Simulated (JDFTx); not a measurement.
# Geometry relaxation, with input and output: Al (part 1 of 2)

Al (Im-3m, 1 atom in the cell), computed with Kohn-Sham DFT of a periodic cell, r2SCAN, SG15-PBE-1.2, no spin polarisation (JDFTx 1.7.0 (patched build)).

The structure derives from a Materials Project entry.

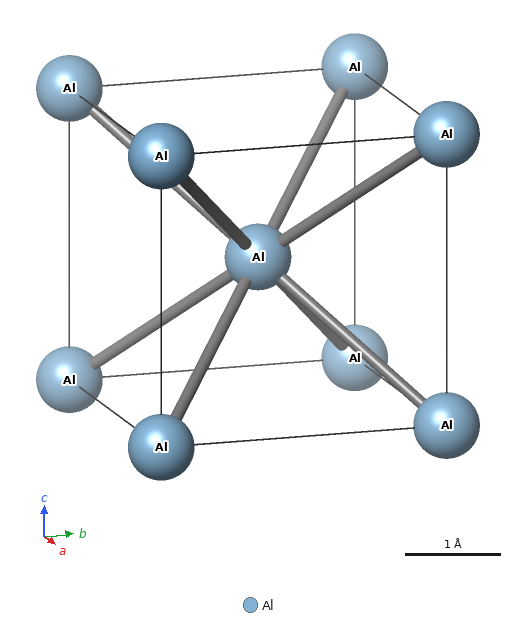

Fig. 1: The structure as given in the input (ball-and-stick view of the cell 2 times as large as that of the calculation, set on its symmetry axes, seen slightly off an axis). An atom can appear more than once, as a periodic image. Near neighbours in the periodic cell (some may lie outside the picture): Al has 8 Al at 2.76 Å.

## Input
```
lattice \
   -3.0069675285     3.0069675285     3.0069675285 \
    3.0069675285    -3.0069675285     3.0069675285 \
    3.0069675285     3.0069675285    -3.0069675285
coords-type Lattice
ion Al     0.0000000000     0.0000000000     0.0000000000 1

ion-species pseudo/Al.upf
elec-cutoff 40
elec-ex-corr mgga-x-r2scan mgga-c-r2scan
kpoint-folding 6 6 6
elec-smearing Fermi 0.0018374661
elec-n-bands 11
electronic-SCF nIterations 100 energyDiffThreshold 1e-09
electronic-minimize nIterations 30 energyDiffThreshold 1e-7
forces-output-coords Cartesian
lattice-minimize nIterations 40 energyDiffThreshold 1e-6

dump-name run.$VAR
dump End Ecomponents EigStats BandEigs Kpoints Forces Stress
```

Command:
```bash
jdftx -c 1 -i Al.in -o Al.out
```

## Log
```
*************** JDFTx 1.7.0 (patched build) ***************

Input parsed successfully to the following command list (including defaults):
[... the input with its defaults ...]

---------- Setting up symmetries ----------

Found 48 point-group symmetries of the bravais lattice
Found 48 space-group symmetries with basis
Applied RMS atom displacement 0 bohrs to make symmetries exact.

---------- Initializing the Grid ----------
R =
[     -3.00697      3.00697      3.00697  ]
[      3.00697     -3.00697      3.00697  ]
[      3.00697      3.00697     -3.00697  ]
unit cell volume = 108.754
G =
[ -1.52941e-17    1.04477    1.04477  ]
[    1.04477 -1.52941e-17    1.04477  ]
[    1.04477    1.04477 -1.52941e-17  ]
Minimum fftbox size, Smin = [  32  32  32  ]
Chosen fftbox size, S = [  32  32  32  ]

---------- Exchange Correlation functional ----------
Initialized LibXC exchange functional 'Re-regularized SCAN exchange by Furness et al'
Initialized LibXC correlation functional 'Re-regularized SCAN correlation by Furness et al'

---------- Setting up pseudopotentials ----------
Width of ionic core gaussian charges (only for fluid interactions / plotting) set to 0

Reading pseudopotential file 'pseudo/Al.upf':
  'Al' pseudopotential, 'PBE' functional
  Generated using ONCVPSP code by D. R. Hamann
  11 valence electrons, 0 orbitals, 4 projectors, 602 radial grid points, with lMax = 1
  Core radius for overlap checks: 2.11 bohrs.

Initialized 1 species with 1 total atoms.

Folded 1 k-points by 6x6x6 to 216 k-points.

---------- Setting up k-points, bands, fillings ----------
Reduced to 16 k-points under symmetry.
Computing the number of bands and number of electrons
Calculating initial fillings.
nElectrons:  11.000000   nBands: 11   nStates: 16

----- Setting up reduced wavefunction bases (one per k-point) -----
average nbasis = 1314.551 , ideal nbasis = 1314.105

---------- Setting up ewald sum ----------
Optimum gaussian width for ewald sums = 1.877486 bohr.
Real space sum over 2197 unit cells with max indices [  6  6  6  ]
Reciprocal space sum over 2197 terms with max indices [  6  6  6  ]

---------- Allocating electronic variables ----------
Initializing wave functions:  (No orbitals for LCAO)  bandwidth-limited random numbers

--------- Lattice Minimization ---------

Setting the auxilliary hamiltonian equal to the subspace hamiltonian.

-------- Electronic minimization -----------
Will mix electronic and kinetic density at each iteration.
	FillingsUpdate:  mu: +0.976992811  nElectrons: 11.000000
	FillingsUpdate:  mu: +0.210083369  nElectrons: 11.000000
SCF: Cycle:  0   F: -66.418604392396603   dF: -3.358e+01   |Residual|: 1.078e+01   |deigs|: 3.013e+00
	FillingsUpdate:  mu: +0.138502258  nElectrons: 11.000000
SCF: Cycle:  1   F: -67.542891084581171   dF: -1.124e+00   |Residual|: 1.104e+01   |deigs|: 5.582e-01
	FillingsUpdate:  mu: +0.149929517  nElectrons: 11.000000
SCF: Cycle:  2   F: -67.497464763170413   dF: +4.543e-02   |Residual|: 1.127e+01   |deigs|: 9.527e-02
	FillingsUpdate:  mu: +0.613114190  nElectrons: 11.000000
SCF: Cycle:  3   F: -68.179516688360906   dF: -6.821e-01   |Residual|: 7.374e+00   |deigs|: 2.318e+00
	FillingsUpdate:  mu: +0.463161499  nElectrons: 11.000000
SCF: Cycle:  4   F: -69.209154091409289   dF: -1.030e+00   |Residual|: 3.060e+00   |deigs|: 7.845e-01
	FillingsUpdate:  mu: +0.439237900  nElectrons: 11.000000
SCF: Cycle:  5   F: -69.231501447205773   dF: -2.235e-02   |Residual|: 6.169e+00   |deigs|: 2.512e-01
	FillingsUpdate:  mu: +0.422691958  nElectrons: 11.000000
SCF: Cycle:  6   F: -69.055336697277710   dF: +1.762e-01   |Residual|: 1.441e+01   |deigs|: 3.107e-01
	FillingsUpdate:  mu: +0.422185392  nElectrons: 11.000000
SCF: Cycle:  7   F: -69.059641457733321   dF: -4.305e-03   |Residual|: 1.396e+01   |deigs|: 1.479e-02
	FillingsUpdate:  mu: +0.422510372  nElectrons: 11.000000
SCF: Cycle:  8   F: -69.042174035176203   dF: +1.747e-02   |Residual|: 1.459e+01   |deigs|: 1.625e-02
	FillingsUpdate:  mu: +0.417027680  nElectrons: 11.000000
SCF: Cycle:  9   F: -69.241311065111844   dF: -1.991e-01   |Residual|: 1.666e+00   |deigs|: 4.172e-01
	FillingsUpdate:  mu: +0.416701372  nElectrons: 11.000000
SCF: Cycle: 10   F: -69.241060910625663   dF: +2.502e-04   |Residual|: 1.727e+00   |deigs|: 6.467e-04
	FillingsUpdate:  mu: +0.415590604  nElectrons: 11.000000
SCF: Cycle: 11   F: -69.240716251943297   dF: +3.447e-04   |Residual|: 1.846e+00   |deigs|: 9.591e-02
	FillingsUpdate:  mu: +0.415938056  nElectrons: 11.000000
SCF: Cycle: 12   F: -69.243791546946454   dF: -3.075e-03   |Residual|: 8.785e-01   |deigs|: 3.032e-02
	FillingsUpdate:  mu: +0.416441626  nElectrons: 11.000000
SCF: Cycle: 13   F: -69.244666287804463   dF: -8.747e-04   |Residual|: 1.750e-02   |deigs|: 1.853e-02
	FillingsUpdate:  mu: +0.416438187  nElectrons: 11.000000
SCF: Cycle: 14   F: -69.244669278568296   dF: -2.991e-06   |Residual|: 2.846e-02   |deigs|: 2.099e-04
	FillingsUpdate:  mu: +0.416458949  nElectrons: 11.000000
SCF: Cycle: 15   F: -69.244670924368393   dF: -1.646e-06   |Residual|: 1.043e-03   |deigs|: 6.234e-04
	FillingsUpdate:  mu: +0.416463140  nElectrons: 11.000000
SCF: Cycle: 16   F: -69.244671059722194   dF: -1.354e-07   |Residual|: 1.988e-03   |deigs|: 9.990e-05
	FillingsUpdate:  mu: +0.416462699  nElectrons: 11.000000
SCF: Cycle: 17   F: -69.244671089211096   dF: -2.949e-08   |Residual|: 1.472e-04   |deigs|: 1.386e-04
	FillingsUpdate:  mu: +0.416463632  nElectrons: 11.000000
SCF: Cycle: 18   F: -69.244671096147272   dF: -6.936e-09   |Residual|: 5.913e-04   |deigs|: 4.223e-05
	FillingsUpdate:  mu: +0.416463251  nElectrons: 11.000000
SCF: Cycle: 19   F: -69.244671097303083   dF: -1.156e-09   |Residual|: 1.157e-04   |deigs|: 6.611e-06
	FillingsUpdate:  mu: +0.416463166  nElectrons: 11.000000
SCF: Cycle: 20   F: -69.244671097595884   dF: -2.928e-10   |Residual|: 1.379e-05   |deigs|: 4.173e-06
	FillingsUpdate:  mu: +0.416463018  nElectrons: 11.000000
SCF: Cycle: 21   F: -69.244671097664380   dF: -6.850e-11   |Residual|: 4.133e-05   |deigs|: 3.574e-06
SCF: Converged (|Delta E|<1.000000e-09 for 2 iters).

Setting wave functions to eigenvectors of Hamiltonian
# Lattice vectors:
R =
[     -3.00697      3.00697      3.00697  ]
[      3.00697     -3.00697      3.00697  ]
[      3.00697      3.00697     -3.00697  ]
unit cell volume = 108.754

# Strain tensor in Cartesian coordinates:
[            0            0            0  ]
[            0            0            0  ]
[            0            0            0  ]

# Stress tensor in Cartesian coordinates [Eh/a0^3]:
[ -9.89546e-05            0            0  ]
[            0 -9.89546e-05            0  ]
[            0            0 -9.89546e-05  ]

# Ionic positions in lattice coordinates:
ion Al   0.000000000000000   0.000000000000000   0.000000000000000 1

# Forces in Cartesian coordinates:
force Al   0.000000000000000   0.000000000000000  -0.000000000000000 1

# Energy components:
   Eewald =      -36.6105755397210402
       EH =       17.0592113585796170
     Eloc =      -56.2060812352297248
      Enl =      -15.1384544196085518
      Exc =       -7.8769250082887394
       KE =       29.5283075923333058
-------------------------------------
     Etot =      -69.2445172519351360
       TS =        0.0001538457292429
-------------------------------------
        F =      -69.2446710976643800

LatticeMinimize: Iter:   0  F: -69.244671097664380  |grad|_K:  3.905e-03

-------- Electronic minimization -----------
Will mix electronic and kinetic density at each iteration.
	FillingsUpdate:  mu: +0.416463018  nElectrons: 11.000000
	FillingsUpdate:  mu: +0.415806611  nElectrons: 11.000000
SCF: Cycle:  0   F: -69.244684508904058   dF: -2.093e-05   |Residual|: 2.431e-02   |deigs|: 5.615e-06
	FillingsUpdate:  mu: +0.415791534  nElectrons: 11.000000
SCF: Cycle:  1   F: -69.244685617495819   dF: -1.109e-06   |Residual|: 1.144e-02   |deigs|: 6.749e-04
	FillingsUpdate:  mu: +0.415790281  nElectrons: 11.000000
SCF: Cycle:  2   F: -69.244686010271835   dF: -3.928e-07   |Residual|: 1.319e-03   |deigs|: 5.882e-04
	FillingsUpdate:  mu: +0.415808569  nElectrons: 11.000000
SCF: Cycle:  3   F: -69.244686020623220   dF: -1.035e-08   |Residual|: 1.357e-03   |deigs|: 1.061e-04
	FillingsUpdate:  mu: +0.415808246  nElectrons: 11.000000
SCF: Cycle:  4   F: -69.244686025472973   dF: -4.850e-09   |Residual|: 9.001e-05   |deigs|: 6.940e-05
	FillingsUpdate:  mu: +0.415807954  nElectrons: 11.000000
SCF: Cycle:  5   F: -69.244686025852943   dF: -3.800e-10   |Residual|: 6.098e-05   |deigs|: 5.883e-06
	FillingsUpdate:  mu: +0.415808029  nElectrons: 11.000000
SCF: Cycle:  6   F: -69.244686025913680   dF: -6.074e-11   |Residual|: 5.971e-05   |deigs|: 2.897e-06
SCF: Converged (|Delta E|<1.000000e-09 for 2 iters).

Setting wave functions to eigenvectors of Hamiltonian
LatticeMinimize: 	Wolfe criterion not satisfied: alpha: 1  (E-E0)/|gdotd0|: -0.978935  gdotd/gdotd0: 0.960949 (taking cubic step)

-------- Electronic minimization -----------
Will mix electronic and kinetic density at each iteration.
	FillingsUpdate:  mu: +0.415808029  nElectrons: 11.000000
	FillingsUpdate:  mu: +0.414497233  nElectrons: 11.000000
SCF: Cycle:  0   F: -69.244708018656340   dF: -8.394e-05   |Residual|: 4.866e-02   |deigs|: 7.312e-06
	FillingsUpdate:  mu: +0.414467249  nElectrons: 11.000000
SCF: Cycle:  1   F: -69.244712272924019   dF: -4.254e-06   |Residual|: 2.283e-02   |deigs|: 1.348e-03
	FillingsUpdate:  mu: +0.414464810  nElectrons: 11.000000
SCF: Cycle:  2   F: -69.244713805998273   dF: -1.533e-06   |Residual|: 2.615e-03   |deigs|: 1.173e-03
	FillingsUpdate:  mu: +0.414503181  nElectrons: 11.000000
SCF: Cycle:  3   F: -69.244713840195388   dF: -3.420e-08   |Residual|: 2.873e-03   |deigs|: 2.111e-04
	FillingsUpdate:  mu: +0.414500821  nElectrons: 11.000000
SCF: Cycle:  4   F: -69.244713861224128   dF: -2.103e-08   |Residual|: 1.849e-04   |deigs|: 1.449e-04
	FillingsUpdate:  mu: +0.414500296  nElectrons: 11.000000
SCF: Cycle:  5   F: -69.244713862835752   dF: -1.612e-09   |Residual|: 1.300e-04   |deigs|: 1.178e-05
	FillingsUpdate:  mu: +0.414500496  nElectrons: 11.000000
SCF: Cycle:  6   F: -69.244713863082339   dF: -2.466e-10   |Residual|: 1.209e-04   |deigs|: 5.387e-06
	FillingsUpdate:  mu: +0.414500428  nElectrons: 11.000000
SCF: Cycle:  7   F: -69.244713863142721   dF: -6.038e-11   |Residual|: 2.872e-05   |deigs|: 5.750e-06
SCF: Converged (|Delta E|<1.000000e-09 for 2 iters).

Setting wave functions to eigenvectors of Hamiltonian
# Lattice vectors:
R =
[     -3.01123      3.01123      3.01123  ]
[      3.01123     -3.01123      3.01123  ]
[      3.01123      3.01123     -3.01123  ]
unit cell volume = 109.217

# Strain tensor in Cartesian coordinates:
[   0.00141746            0            0  ]
[            0   0.00141746            0  ]
[            0            0   0.00141746  ]

# Stress tensor in Cartesian coordinates [Eh/a0^3]:
[ -8.57704e-05            0            0  ]
[            0 -8.57704e-05            0  ]
[            0            0 -8.57704e-05  ]

# Ionic positions in lattice coordinates:
ion Al   0.000000000000000   0.000000000000000   0.000000000000000 1

# Forces in Cartesian coordinates:
force Al  -0.000000000000000  -0.000000000000000   0.000000000000000 1
```
